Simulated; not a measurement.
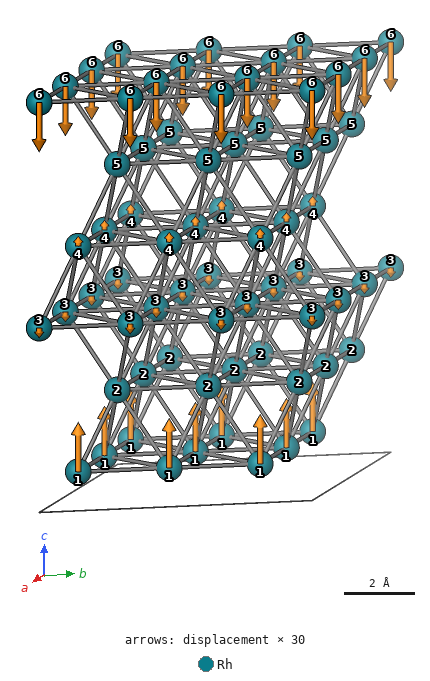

A (1 1 1) slab of Rh as cut from the relaxed bulk. The orange arrows show how the atoms are displaced, magnified 30 times. Style: ball-and-stick. Shown: the 3 × 3 repeat of the cell, outlined in the plane, without the vacuum, slightly off an axis.

Method: DFT PBE, scalar-relativistic, plane waves, PAW. Set-up: plane-wave cutoff 420 eV; occupations gaussian; smearing width 0.1 eV; no spin polarisation. The k-mesh is chosen for each cell (15×15×15, 15×15×1).

Q: What was done to the structure, and with what result?

A: The atoms of the slab are relaxed at the bulk's in-plane cell. The surface energy (mean of the two faces) falls from 2.07 to 2.04 J/m². The top spacing, between the Rh and Rh planes, goes from 2.21 to 2.17 Å (−2.0 %), the bottom one (Rh to Rh) from 2.21 to 2.17 Å (−2.0 %). The work function of the top face goes from 5.15 to 5.13 eV. The cell doesn't change. The largest moves relative to the structure's centre, 0.049 Å, are those of Rh1 and Rh6. Rh6 goes along the normal (−c). Among the bonded contacts that change: Rh–Rh 2.708 → 2.673 to 2.725 Å.

Wall-clock times, where recorded: PBE single point (2 runs), 1.3 to 12 s each; PBE relaxation (6 atoms), 35 s. They ran on 4 threads of Intel Xeon Platinum 8259CL (Skylake/Cascade Lake). The times give a sense of scale, and aren't a controlled comparison. The hosts were shared, and the program was a development build.
